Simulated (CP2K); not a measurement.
## Energy of Ge along an even scaling of the cell

System: Ge (2 atoms in the cell).
Method: Kohn-Sham DFT of a periodic cell, PBEsol, GTH-PBE with UZH-TZVP basis, no spin polarisation (CP2K 2026.2).

The 6 runs differ only in the geometry, by an even scaling of the cell at fixed fractional positions. The structure derives from a Materials Project entry.

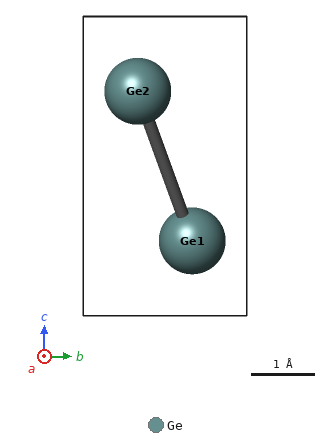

Figure 1. The structure of run 4 (ball-and-stick view of the cell of the calculation, along the a axis; atoms are numbered from 1 in the order of the input).

## Input of run 4
```
&GLOBAL
  PROJECT ge_eos
  RUN_TYPE ENERGY_FORCE
  PRINT_LEVEL LOW
&END GLOBAL
&FORCE_EVAL
  METHOD QS
  STRESS_TENSOR ANALYTICAL
  &DFT
    BASIS_SET_FILE_NAME BASIS_MOLOPT_UZH
    POTENTIAL_FILE_NAME POTENTIAL_UZH
    WFN_RESTART_FILE_NAME previous-RESTART.kp
    &MGRID
      CUTOFF 450
      REL_CUTOFF 60
      NGRIDS 4
    &END MGRID
    &QS
      METHOD GPW
      EPS_DEFAULT 1.0E-10
    &END QS
    &KPOINTS
      SCHEME MONKHORST-PACK 10 10 6
      GAMMA_CENTERED T
      SYMMETRY T
      SYMMETRY_BACKEND SPGLIB
    &END KPOINTS
    &SCF
      SCF_GUESS RESTART
      EPS_SCF 1.0E-6
      MAX_SCF 100
      ADDED_MOS 10
      CHOLESKY OFF
      EPS_EIGVAL 1.0E-7
      &DIAGONALIZATION ON
        ALGORITHM STANDARD
      &END DIAGONALIZATION
      &MIXING ON
        METHOD BROYDEN_MIXING
        ALPHA 0.4
        BETA 1.5
        NBUFFER 8
      &END MIXING
      &SMEAR ON
        METHOD FERMI_DIRAC
        ELECTRONIC_TEMPERATURE [K] 580.226
      &END SMEAR
    &END SCF
    &XC
      &XC_FUNCTIONAL
        &GGA_X_PBE_SOL
        &END GGA_X_PBE_SOL
        &GGA_C_PBE_SOL
        &END GGA_C_PBE_SOL
      &END XC_FUNCTIONAL
    &END XC
    &PRINT
      &KPOINTS ON
      &END KPOINTS
      &MULLIKEN ON
      &END MULLIKEN
      &MO ON
        ENERGIES T
        OCCUPATION_NUMBERS T
        &EACH
          QS_SCF 0
        &END EACH
        ADD_LAST NUMERIC
      &END MO
    &END PRINT
  &END DFT
  &SUBSYS
    &CELL
      ABC 3.0109153233 3.0109153233 4.7589052838
      ALPHA_BETA_GAMMA 90.0000000000 90.0000000000 120.3315100043
      PERIODIC XYZ
    &END CELL
    &COORD
      SCALED
      Ge  0.3334466300 0.6665533700 0.2500000000
      Ge  0.6665533700 0.3334466300 0.7500000000
    &END COORD
    &KIND Ge
      BASIS_SET TZVP-MOLOPT-PBE-GTH-q4
      POTENTIAL GTH-PBE-q4
    &END KIND
    &PRINT
      &ATOMIC_COORDINATES ON
      &END ATOMIC_COORDINATES
      &CELL ON
      &END CELL
    &END PRINT
  &END SUBSYS
  &PRINT
    &FORCES ON
    &END FORCES
    &STRESS_TENSOR ON
    &END STRESS_TENSOR
  &END PRINT
&END FORCE_EVAL
```

Command:
```bash
OMP_NUM_THREADS=1 cp2k.psmp -i ge_eos.inp -o ge_eos.out
```

Lattice vectors (Å) and fractional positions of run 4:
```
   3.010915    0.000000    0.000000
  -1.520519    2.598775    0.000000
   0.000000    0.000000    4.758905
Ge  0.333447  0.666553  0.250000
Ge  0.666553  0.333447  0.750000
```

Run 5 has the same physical settings and fractional positions; its lattice vectors (Å) are:
```
   3.030467    0.000000    0.000000
  -1.530393    2.615651    0.000000
   0.000000    0.000000    4.789808
```

## Results, with one run withheld

```csv
run,volume per atom (Å³),"free energy per atom, from the lowest run given (meV)",pressure (GPa)
1,17.158,58.76,10.28
2,17.523,38.00,7.98
3,17.888,22.21,5.91
4,18.618,3.71,2.33
5,18.984,?,?
6,19.349,0.00,−0.60
```

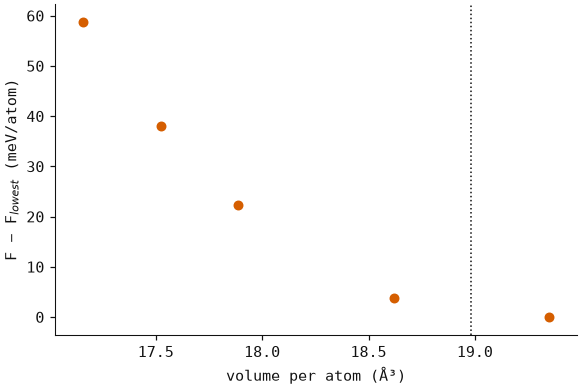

Figure 2. Free energy per atom of the runs given; the dotted line marks run 5.

What should run 5 give?

A cubic polynomial in V^(−2/3) (the Birch–Murnaghan form), fitted to the 5 runs given, misses them by under 0.01 meV per atom. With x = V^(−2/3) − 0.14517 Å⁻², it reads F = 15.759 + 5714.3 x + 5.0951e+05 x² + 2.8244e+05 x³ (meV per atom). At run 5 it gives 0.18 meV per atom, and the run itself gives 0.19. The slope of the fit gives a pressure −dF/dV of 0.79 GPa there, and the run prints 0.79 GPa. The fit has its minimum at 19.185 Å³ per atom, where V d²F/dV² gives 72.9 GPa. Cell shape and fractional positions are held, so this is the stiffness under even scaling; the relaxed bulk modulus wasn't computed.

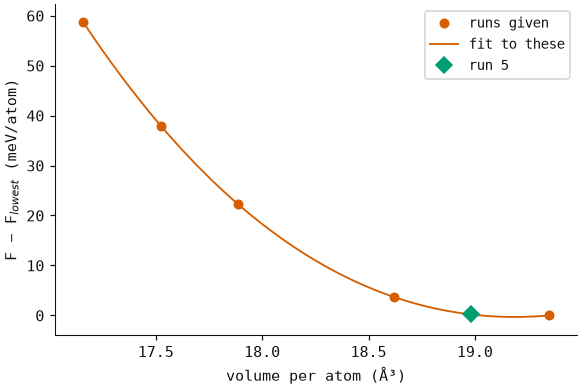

Figure 3. The fit and the withheld run.

## Some lines of the output (run 5)
```
[...]
                        Smear method:                                FERMI_DIRAC
  Step     Update method      Time    Convergence         Total energy    Change
  Fermi energy:                                                 0.22722687809109
  Total energy:                                                -7.82932829150647
  Total energy (extrapolated to T->0):                         -7.82917901355198
 MO| E(Fermi):            0.227227 a.u.          6.183158 eV
 MO| Band gap:            0.076302 a.u.          2.076287 eV
 MO| Band gap:            0.145150 a.u.          3.949731 eV
 MO| Band gap:            0.030290 a.u.          0.824246 eV
 MO| Band gap:            0.059342 a.u.          1.614788 eV
 MO| Band gap:            0.057490 a.u.          1.564374 eV
 MO| Band gap:            0.073010 a.u.          1.986713 eV
 MO| Band gap:            0.141564 a.u.          3.852165 eV
 MO| Band gap:            0.156476 a.u.          4.257927 eV
```

Time and hardware: 6 timed runs behind this (PBEsol single point; inputs of 2 atoms) took 15 to 18 s of wall time each (median 16 s), on one thread of Arm Neoverse V1. The hosts were shared with other jobs, which can slow a run.
